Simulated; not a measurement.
System: CaHBr, space group P4/nmm (No. 129).

Structure:
```
CELL_PARAMETERS angstrom
3.85800 0.00000 0.00000
0.00000 3.85800 0.00000
0.00000 0.00000 7.91100
ATOMIC_POSITIONS crystal
Br 0.50000 0.00000 0.33000
Br 0.00000 0.50000 0.67000
Ca 0.50000 0.00000 0.86000
Ca 0.00000 0.50000 0.14000
H 0.50000 0.50000 0.00000
H 0.00000 0.00000 0.00000
```

Calculation: Born effective charges by linear response at the zone centre, in units of the proton charge, Cartesian axes of the given cell; plane-wave DFT, no spin polarisation. Level: PBE.

```csv
setting,value
k mesh,6×6×4
occupations,fixed
potentials,built-in PAW
wave cutoff,420 eV
density cutoff,1680 eV
program settings,"xc grid level 2, xc grid task field_response"
```

Predict the mean Born effective charge of each atom. The cases: Br 1; Br 2; Ca 1; Ca 2; H 1; H 2.

Ca 1 and Ca 2 share the largest size, 2.16 e, and the charges add up to 0.00 e. Ca 1 and Ca 2 are equally anisotropic; for Ca 1: its diagonal components run from 1.94 to 2.27 e. The Born charge xx, in e, is −1.308 for Br 1, −1.308 for Br 2, 2.272 for Ca 1, 2.272 for Ca 2, −0.963 for H 1 and −0.963 for H 2. The Born charge zz, in e, is −1.150 for Br 1, −1.150 for Br 2, 1.935 for Ca 1, 1.935 for Ca 2, −0.786 for H 1 and −0.786 for H 2.

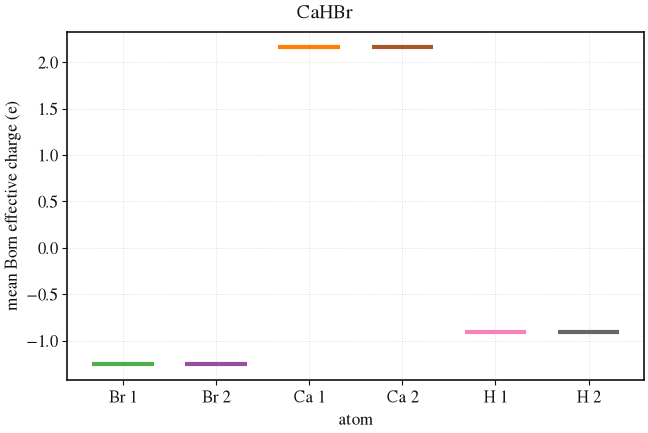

The run behind this (6 atoms in its input) took 1.7 min of wall time on 2 threads of Intel Xeon at 2.5 GHz (Skylake/Cascade Lake), with a peak memory of 0.91 GiB. The command was `dft run input.yaml --threads 2 --pin off --max-ram 5632MiB --backend cpu --events-out ev --progress --plain --runs-dir out`. The host was shared with other jobs. The program was a development build.
